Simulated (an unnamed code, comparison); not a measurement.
System: InSe, space group R3m (No. 160).

Computed with the unnamed code: density functional and related methods for the ideal system with static nuclei, beside a published experiment.

The measurement: X-ray diffraction, Cu K-alpha; Bridgman-grown crystal from In-rich melt.

Settings: LDA: 420 eV, k mesh 12×12×12, own relaxed cell; PBE+D3(BJ): 420 eV, k mesh 12×12×12, own relaxed cell; PBE: 420 eV, k mesh 12×12×12, own relaxed cell; PBE-D4: 420 eV, k mesh 6×6×6, own relaxed cell; PBEsol: 420 eV, k mesh 12×12×12, own relaxed cell; r2SCAN: 500 eV, k mesh 9×9×9, own relaxed cell; r2SCAN+rVV10: 500 eV, k mesh 6×6×6, own relaxed cell.

Predict the lattice constant a (R3m, standard setting, hexagonal axes) by several levels of theory beside the measured value. The cases: LDA; PBE+D3(BJ); PBE; PBE-D4; PBEsol; r2SCAN; r2SCAN+rVV10.

The measured value is 4.002 Å. Nearest: PBEsol. From nearest to farthest: PBEsol 4.009 (+0.2 %); r2SCAN+rVV10 4.021 (+0.5 %); LDA 3.973 (−0.7 %); PBE+D3(BJ) 4.037 (+0.9 %); PBE-D4 4.037 (+0.9 %); r2SCAN 4.044 (+1.0 %); PBE 4.089 (+2.2 %) (values in Å). The measurement lies within the span of the levels: LDA falls short and PBE overshoots, the usual pattern of over- and underbinding.

```
      source  lattice constant (Å)
         LDA                 3.973
  PBE+D3(BJ)                 4.037
         PBE                 4.089
      PBE-D4                 4.037
      PBEsol                 4.009
      r2SCAN                 4.044
r2SCAN+rVV10                 4.021
    measured                 4.002
```

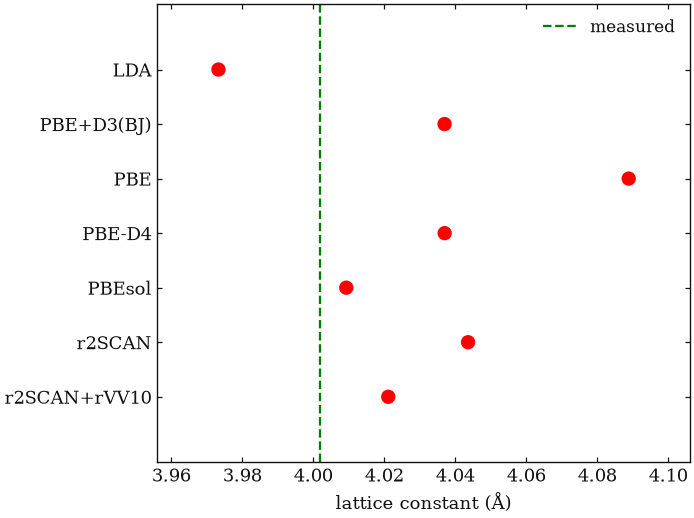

Caveats: about the measurement and the calculation: same in-plane constant on the same hexagonal axes; measured presumably at room temperature, computed for static nuclei; runs made as convergence tests (coarser mesh, lower cutoff, thinner slab) are left out here.

Notes kept with the whole set of runs made for this paper; some concern runs or levels that aren't shown here:
- Warning in the output of PBE+D3(BJ), cutoff lowered to 240 eV relax on 12×12×12: Warning: basis.ecutwfc = 240 eV is below the records' recommended 420 eV, and the density's cutoff is lower with it unless basis.ecutrho_ratio is high enough to keep the records' density cutoff: compare with a run at a higher cutoff
- The levels marked 'coarse k mesh' or 'cutoff lowered' are unconverged on purpose, to show what the saving costs.
- The runs used are flagged as follows: the cutoff lies below the one recommended for the datasets (PBE+D3(BJ), cutoff lowered to 240 eV relax on 12×12×12).
- A check of the database entry that serves as start cell says: c about 1.5 % long. It is no reference to that extent; relaxed levels don't depend on it.

Time and hardware: 10 of the runs behind this (unnamed code; inputs of 4 atoms) needed 9.9 s to 3.1 min of wall time each (median 62 s), on 1 to 4 threads of various AMD EPYC and Arm Neoverse processors (where recorded). For example: PBE+D3(BJ) single point, 9.9 s on one thread; PBE-D4 relaxation, 13 s on 4 threads; r2SCAN+rVV10 relaxation, 58 s on 4 threads; PBE+D3(BJ) cell relaxation (3 runs), 33 s to 2 min each on 1 to 2 threads; LDA cell relaxation, 2 min on 4 threads; PBE cell relaxation, 3.1 min on 4 threads. Launch command of the longest: `dft run input.yaml --threads 4 --pin off --max-ram 10240MiB --backend cpu --events-out ev --progress --plain --runs-dir out`. Each time covers all that its run computed. Some hosts were shared with other jobs. The unnamed code was a development build.
